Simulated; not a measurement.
## Run report: PtTe, band-structure calculation

The run: band-structure calculation of PtTe (R-3m, 4 atoms in the cell). Method and program: DFT PBEsol, scalar-relativistic, plane waves, PAW, no spin polarisation.

The structure derives from an entry of the Crystallography Open Database. Figures and captions count atoms from 1; the log counts them from 0 in places.

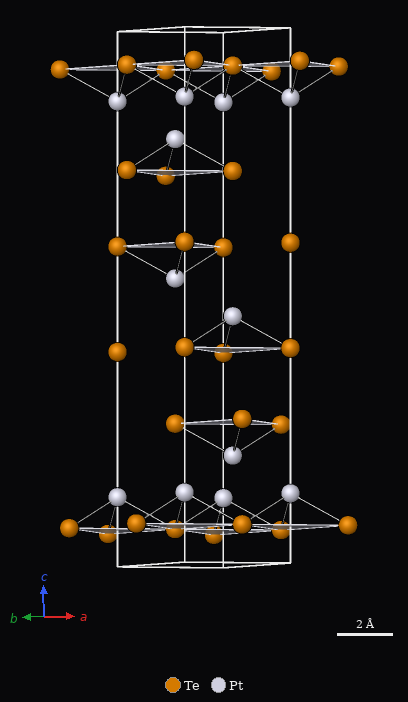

Figure 1. The structure as given in the input (polyhedral view of the cell 3 times as large as that of the calculation, set on its symmetry axes, seen at an oblique angle; polyhedra are completed across the faces of the cell).

Key numbers

- outcome: converged
- space group (tolerance 0.01 Å): R-3m (166)
- electrons treated: 68
- free energy: −38572.0220 eV
- Fermi energy: 14.542 eV
- gap on the k-point mesh: none (metallic)
- pressure: 0.01 GPa
- largest force (length of the vector): under 0.001 eV/Å
- hardware: 2 threads of Arm Neoverse V1, 24 GiB of memory available, shared host
- wall time: 1.8 min (CPU time 3.5 min)
- peak memory: 1.4 GiB

Remarks

Spin–orbit coupling is left out, which matters for Pt.

Input
```yaml
crystal:
  lattice:
    - [1.9819542166, 1.1442818005, 6.6109068018]
    - [-1.9819542166, 1.1442818005, 6.6109068018]
    - [0.0, -2.2885636009, 6.6109068018]
  atoms:
    - { symbol: Te, position: [0.5984785784, 0.5984785784, 0.5984785784] }
    - { symbol: Te, position: [0.4015214216, 0.4015214216, 0.4015214216] }
    - { symbol: Pt, position: [0.8698131406, 0.8698131406, 0.8698131406] }
    - { symbol: Pt, position: [0.1301868594, 0.1301868594, 0.1301868594] }
basis:
  ecutwfc: 420
kpoints:
  mp_grid: { grid: [12, 12, 12] }
  band_path:
    path:
      - [[0.0, 0.0, 0.0], [0.5, 0.5, 0.5], [0.8133599, 0.1866401, 0.5]]
      - [[0.5, -0.1866401, 0.1866401], [0.5, 0.0, 0.0], [0.0, 0.0, 0.0], [0.34332005, -0.34332005, 0.0]]
      - [[0.65667995, 0.0, 0.34332005], [0.5, 0.0, 0.5], [0.0, 0.0, 0.0]]
    npoints: 14
hamiltonian:
  xc: pbesol
scf:
  occupations: { method: gaussian, width: 0.1 }
  n_extra_bands: 10
output:
  forces: true
  stress: true
  eigenvalues: true
  populations: true
  dos: { projected: true, de: 0.02, nscf_kmesh: { grid: [18, 18, 18] } }
  bader: true
  write_density: true
  write_potential: true
  elf: true
  volumetric_format: npy
```

Command:
```bash
dft run input.yaml --threads 2 --pin off --max-ram 5120MiB --backend cpu --events-out ev --progress --plain --runs-dir out
```

Log
```
basis.fft_grid_basis auto: the FFT boxes are laid along the combinations [[1, -1, 0], [0, 1, 0], [0, -1, 1]] of the cell's own vectors, 3.964, 6.996 and 3.964 Å long. The dense box has 27×48×27 points. Along the cell's own vectors, as sized, it would have 48×48×48, 3.16 times as many. Of the 12 symmetry operations that the crystal satisfies within crystal.symmetry.tolerance (time reversal apart; of a slab, those that keep its plane) the dense box along the cell's own vectors carries 12, and the one as laid loses 8 of those. basis.fft_grid_basis: typed keeps the cell's own vectors: state it where this run's energies or levels are differenced outside the engine with another run's, or held beside a run that keeps those vectors. Those combinations have planes normal to reciprocal vector 3, as the cell's own vectors have. Each planar average written beside output.write_density, output.write_potential has a row for each plane of the box: 27. The volumetric files lie along those combinations, not along the cell's own vectors: a cube or XSF file states them, and fields.json those of NumPy files.
scf.n_extra_bands = 10 over 34 filled bands (N_el = 68.0): the run solves 44 bands
Engine: dft, aarch64-unknown-linux-gnu
Pseudopotentials: kind: paw
Pseudopotential: Te, paw, valence charge 16, recommended cutoff 420 eV (normal), Te.paw
Pseudopotential: Pt, paw, valence charge 18, recommended cutoff 420 eV (normal), Pt.paw
Functional definition: PBEsol
  exchange = pbesol_x
  correlation = pbesol_c
Crystal: 4 atoms, lattice volume = 89.958 Å³
Basis set: ecut = 420 eV, 1763 PW (Γ), FFT grids on a1−a2, a2, −a2+a3, exchange–correlation on 54×96×54 points (8 copies of the dense FFT grid, shifted against one another)
Bands: 44, of which v1, the nominal top of the filled ones, is band 34 counted from 1 (33 counted from 0)
Symmetry: 12 space group operations
Space group: R-3m (ITA 166), of the structure as read, at distance tolerance 4.5e-5 Å
k-points: 189 of 1728
Non-local potential: Te, projectors of the file, l = 0: 2, l = 1: 2, l = 2: 2, l = 3: 2
Non-local potential: Pt, projectors of the file, l = 0: 3, l = 1: 2, l = 2: 2, l = 3: 1
PAW form: soft (Blöchl's): semilocal exchange-correlation on the pseudo side does not see the compensation charge
PAW frozen core: Te, regenerated for the run's functional, and the local potential with it (the file was generated under x = pbe(κ = 0.804, μ = 0.2195149727645171), c = pbe(β = 0.06672455060314922))
PAW frozen core: Pt, regenerated for the run's functional, and the local potential with it (the file was generated under x = pbe(κ = 0.804, μ = 0.2195149727645171), c = pbe(β = 0.06672455060314922))
PAW one-centre angular grid: Te, 590 points (default); XC on 64 Gauss nodes
PAW one-centre angular grid: Pt, 590 points (default); XC on 64 Gauss nodes
Initial density: superposition of atomic densities (neutral atoms: chi_scale 0, normalization atom), corrected by the library's trained network
Initial wavefunctions: pseudopotential atomic-orbital guess
Functional: x = pbesol(κ = 0.804, μ = 0.12345679012345678), c = pbesol(β = 0.046)
SCF iter   1: F=—  HF=-38572.027033 eV  |F-HF|=—  |Δ(HF+E_count)|=         —  Δρ=5.03e-3  dr2=2.16e-2  ethr=1.77e-3  ⟨swp⟩=6.6  Hψ=34189  notcnv=0  defer=234
preconditioner: auto → LDOS  [metal: Δε(μ)=0.048 eV  Ē_g=10.222 eV  σ=0.100 eV  W_gap=0.27  n_scr=28 (ndim 8)  ℏωp=22.1 eV  f_vac=0.019  D(μ)=1.56/eV (n_scr^D=2)  β→1.0]
SCF iter   2: F=—  HF=-38572.027012 eV  |F-HF|=—  |Δ(HF+E_count)|=   2.10e-5  Δρ=3.53e-3  dr2=1.53e-2  ethr=3.18e-5  ⟨swp⟩=2.0  Hψ=15935  notcnv=0  defer=644
SCF iter   3: F=—  HF=-38572.022195 eV  |F-HF|=—  |Δ(HF+E_count)|=   4.82e-3  Δρ=8.20e-4  dr2=8.78e-4  ethr=2.24e-5  ⟨swp⟩=2.0  Hψ=12749  notcnv=0  defer=644
SCF iter   4: F=—  HF=-38572.021974 eV  |F-HF|=—  |Δ(HF+E_count)|=   2.21e-4  Δρ=1.56e-4  dr2=2.72e-5  ethr=1.29e-6  ⟨swp⟩=2.0  Hψ=11762  notcnv=0  defer=644
SCF iter   5: F=—  HF=-38572.021970 eV  |F-HF|=—  |Δ(HF+E_count)|=   4.22e-6  Δρ=4.47e-5  dr2=2.01e-6  ethr=3.99e-8  ⟨swp⟩=2.0  Hψ=12524  notcnv=0  defer=644
SCF iter   6: F=-38572.021970 eV  HF=-38572.021970 eV  |F-HF|=8.70e-9  |Δ(HF+E_count)|=   2.99e-7  Δρ=1.16e-5  dr2=5.73e-8  ethr=1.47e-10  ⟨swp⟩=13.5  Hψ=68146  notcnv=0
SCF 1 converged in 6 iterations: F = -38572.021970 eV  dr2 = 5.73e-8
  greatest PAW one-centre occupation: 1.000 electrons in one spin orbital (limit 2), on the Pt atom at site 3 (counted from 0), in its partial waves of l = 0
NSCF: frozen V_eff on 101 k-points
NSCF: frozen V_eff on 580 k-points
SCF converged after 6 iterations
Free energy (F): -38572.021970 eV
Harris-Foulkes:  -38572.021970 eV  (|F-HF|=8.70e-9)
Internal energy: -38572.014167 eV  (E = F + TS)
E sigma→0 (E₀):  -38572.018068 eV
Entropy (-TS):   -0.007803 eV (-1.951 meV/atom)
Fermi energy:    14.542377 eV
--- Per-component energies (eV) ---
  E_band       = -925.201886
  E_kinetic    = 1642.118336
  E_local      = -6933.350857  (includes V_loc(G=0)·N_el)
  E_nonlocal   = -210.144921
  E_hartree    = 3368.660193
  E_xc         = -769.294052
  E_vxc        = -815.691512  (∫ρ·V_xc dr)
  E_paw        = -27803.713086  (= ΣΔE_a)
  E_vpaw       = -1345.451193  (= ΣTr[D̂ρ^β])
  E_aug_tail   = -0.000048  (compensation charges beyond the density's cutoff)
  E_ewald      = -7867.613324
  E_core_change = 1.323593  (= ΣΔE_core)
  E_smearing   = -0.007803  (= −TS)
  E_closure    = 0.000000  (closes the sum)
  Σ components = -38572.021970   (vs F -38572.021970, Δ=0.00e0)
--- Forces (eV/Å), atoms counted from 1 ---
  atom   1  Te    -0.00000000     0.00000000     0.00038539
  atom   2  Te     0.00000000    -0.00000000    -0.00038539
  atom   3  Pt    -0.00000000    -0.00000000    -0.00016129
  atom   4  Pt     0.00000000     0.00000000     0.00016129
  max |Σ_I F_I| component: 5.78e-19 eV/Å
--- Stress (GPa, compression-positive) ---
        0.006451      -0.000000       0.000000
       -0.000000       0.006451      -0.000000
        0.000000      -0.000000       0.003985
  P = ⅓ Tr σ = 0.0056 GPa (0.056 kbar)
--- Band table (eV; the first three rows and the last of 189) ---
  k-point 0: bands = ["-83.8901", "-83.8667", "-38.2069", "-38.2069", "-38.0660", "-38.0660", "-38.0271", "-37.9231", "-22.7170", "-22.7170", "-22.7122", "-22.7122", "-22.6912", "-22.6912", "-22.6888", "-22.6888", "-22.6834", "-22.6817", "1.1727", "2.8005", "7.6724", "9.0286", "9.0286", "9.7192", "9.7192", "10.1879", "11.5153", "11.5153", "12.6423", "12.6423", "12.8392", "15.1870", "15.1870", "15.4496", "15.8045", "17.4288", "17.4288", "19.1612", "20.7218", "20.9219", "20.9219", "22.3882", "22.6517", "22.6517"]
  k-point 1: bands = ["-83.8898", "-83.8671", "-38.2081", "-38.2069", "-38.0761", "-38.0649", "-38.0173", "-37.9232", "-22.7170", "-22.7168", "-22.7123", "-22.7120", "-22.6913", "-22.6912", "-22.6889", "-22.6886", "-22.6832", "-22.6815", "1.2457", "2.8238", "7.7501", "9.0422", "9.0740", "9.6178", "9.8129", "10.2174", "11.2923", "11.4026", "12.6313", "12.6552", "12.8877", "14.3882", "15.1495", "15.7542", "16.3238", "16.8497", "17.2279", "19.4825", "20.4796", "20.8740", "21.1202", "21.7832", "22.8703", "23.1107"]
  k-point 2: bands = ["-83.8887", "-83.8681", "-38.2112", "-38.2069", "-38.0944", "-38.0621", "-37.9999", "-37.9236", "-22.7170", "-22.7163", "-22.7126", "-22.7113", "-22.6919", "-22.6914", "-22.6891", "-22.6880", "-22.6828", "-22.6809", "1.4547", "2.8933", "7.9452", "9.0739", "9.0947", "9.4567", "10.0756", "10.2382", "11.0243", "11.1422", "12.5597", "12.6184", "12.8787", "13.5345", "15.0570", "15.2566", "16.0647", "16.7445", "17.2355", "19.6798", "20.2510", "20.8144", "21.6021", "21.8096", "22.5595", "23.4552"]
  k-point 188: bands = ["-83.8901", "-83.8667", "-38.2069", "-38.2069", "-38.0660", "-38.0660", "-38.0271", "-37.9231", "-22.7171", "-22.7171", "-22.7122", "-22.7122", "-22.6917", "-22.6917", "-22.6883", "-22.6883", "-22.6844", "-22.6807", "1.7599", "1.9049", "9.0571", "9.0571", "9.0815", "9.6548", "9.6548", "9.7077", "11.5291", "11.5291", "12.6598", "12.6598", "12.8907", "12.9259", "15.7897", "15.7897", "16.4721", "16.4721", "18.0777", "19.0975", "19.3201", "21.3487", "21.3487", "22.9747", "22.9747", "23.6992"]
--- Löwdin populations: 4 sites ---
  site symbol       q [e]
     0     Te     15.8936
     1     Te     15.8936
     2     Pt     17.8929
     3     Pt     17.8929
  spilling = 0.006281 (of n_electrons = 68.000000)
--- Bader charges: 4 sites ---
  site symbol  charge [e]  shift [e]
     0     Te      0.4070     0.0012
     1     Te      0.4070     0.0012
     2     Pt     -0.4070     0.0012
     3     Pt     -0.4070     0.0012
  estimated error of the sums over rays = 4.0e-4 e
```

File bader_charges.tsv
```
# site	symbol	x_ang	y_ang	z_ang	partial_charge_e	electrons	volume_ang3	relative_density_drop	shared_charge_e	partial_wave_shift_e
# quadrature_error_electrons = 4.0e-4
0	Te	0.0000	0.0000	11.8695	0.40703	51.59297	25.27	-	0.40703	0.00123
1	Te	0.0000	0.0000	7.9633	0.40701	51.59299	25.27	-	0.40701	0.00123
2	Pt	0.0000	0.0000	17.2508	-0.40705	78.40705	19.71	-	-0.40705	0.00123
3	Pt	0.0000	0.0000	2.5820	-0.40699	78.40699	19.71	-	-0.40699	0.00123
```

File populations.tsv
```
# site	symbol	l	j	q
# orbitals = lowdin
# n_electrons = 68.000000
# spilling = 0.006281
0	Te	0_5S	-	1.870688
0	Te	1_5P	-	4.024116
0	Te	2_4D	-	9.998747
1	Te	0_5S	-	1.870688
1	Te	1_5P	-	4.024116
1	Te	2_4D	-	9.998747
2	Pt	0_5S	-	1.982606
2	Pt	0_6S	-	0.908789
2	Pt	1_5P	-	5.995291
2	Pt	2_5D	-	9.006220
3	Pt	0_5S	-	1.982606
3	Pt	0_6S	-	0.908789
3	Pt	1_5P	-	5.995291
3	Pt	2_5D	-	9.006220
```

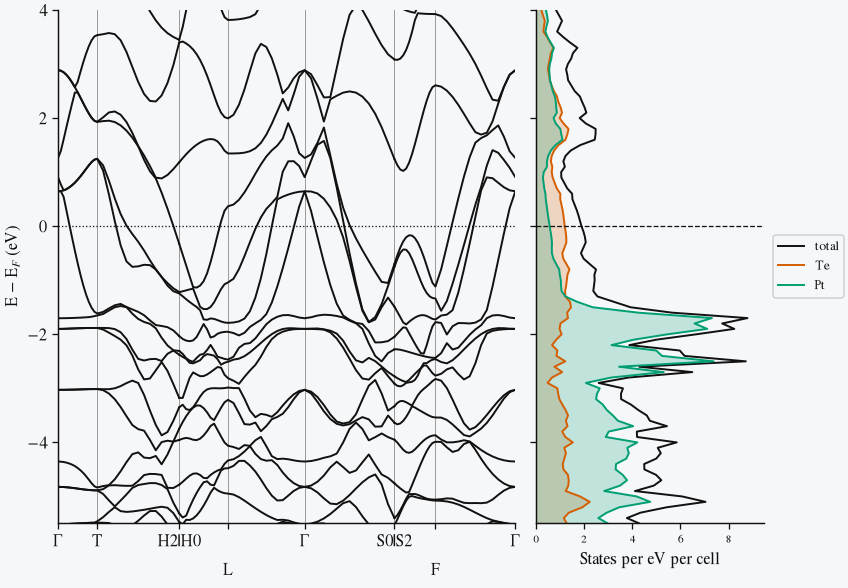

Figure 2. Band structure along Γ–T–H2|H0–L–Γ–S0|S2–F–Γ and density of states (projected on Löwdin-orthogonalised atomic shells), with energies from the Fermi level. Bands cross the Fermi level: a metal at this level of theory.

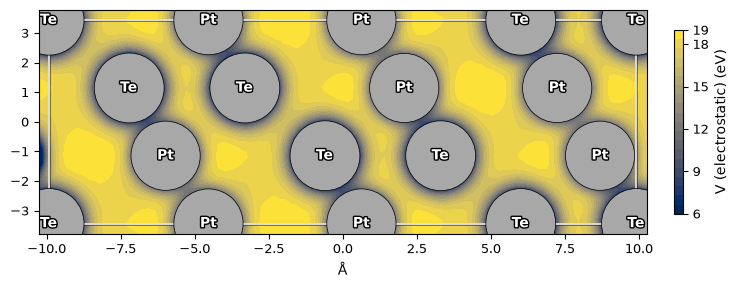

Figure 3. Electrostatic potential (local pseudopotential plus Hartree) felt by an electron on the (110) plane of the conventional cell. Grey discs, where drawn, cover atomic cores. The section cuts through Te and Pt sites. Outside the cores the potential energy rises away from the atoms and is highest about 2.5 Å from the nearest atoms; outside the discs it spans about 12 eV, and its zero is arbitrary. The fields are those of the smooth PAW valence density.

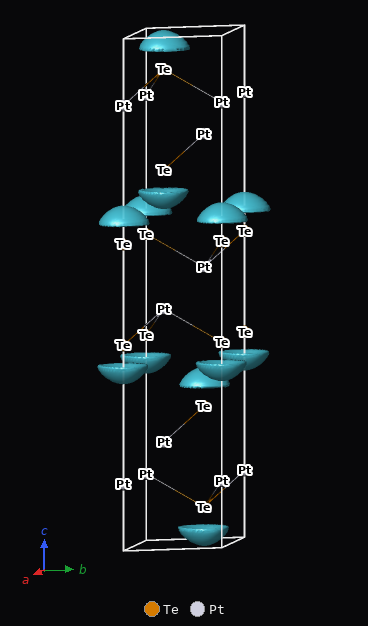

Figure 4. Isosurface of the electron localisation function at 0.6 (cyan), seen slightly off an axis. Only the valence region is drawn (cores and ρ < 0.01 e/Å³ removed). Sticks mark near contacts. The outline is the cell set on symmetry axes. Values along some short contacts: Te–Pt (2.60 Å): the ELF is about 0.45 at the midpoint.

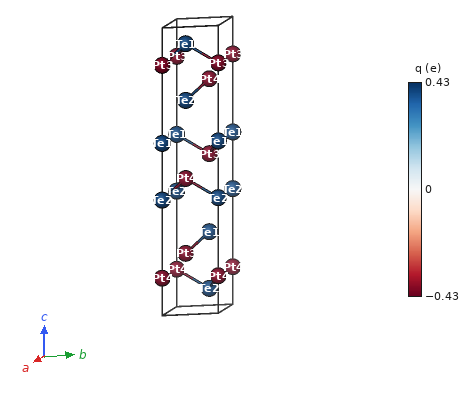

Figure 5. Bader charges, as the colour of each atom (ball-and-stick view of the cell 3 times as large as that of the calculation, set on its symmetry axes, seen slightly off an axis; atoms are numbered from 1 in the order of the input). By element: Te +0.41 and Pt −0.41 e.
